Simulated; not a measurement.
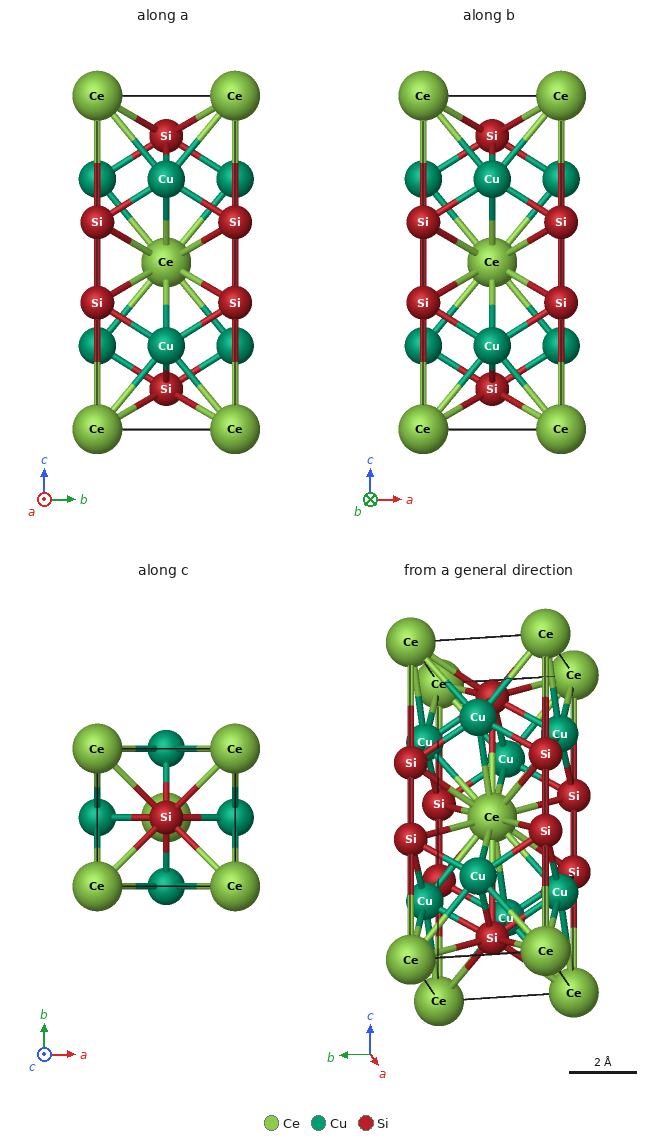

We look at a ball-and-stick model of the crystal along the a axis, along the b axis, along the c axis and from a general direction. The wireframe shows the conventional unit cell.

Which formula follows from counting the atoms?

Answer. CeCu2Si2. The cell holds 2 Ce, 4 Cu, 4 Si, counting shared atoms by their share.

To which lattice type does it belong?

Answer. Body-centred tetragonal.

What space-group symmetry does the structure have?

Answer. I4/mmm (No. 139), with Ce on 2a, Cu on 4d and Si on 4e.

Which known structure type is this?

Answer. ThCr₂Si₂ type.

Describe the coordination of Ce.

Answer. Ten Si and eight Cu (about 3.2 to 3.8 Å to Si, 3.2 Å to Cu).

Describe the connectivity.

Answer. The bonds build a three-dimensional framework.

Where the cell comes from: a measured structure from the Crystallography Open Database, scaled to 103.3 % of the listed volume. No relaxation was applied. A calculation with the program used it as input.

At this level of theory the cell isn't at rest (stretched, at -6 GPa), so its distances can differ from those at equilibrium, the more so the softer the solid.

Cost: the run behind this (5 atoms in its input) took 1.8 min of wall time on one thread (processor not recorded). The program was a development build.
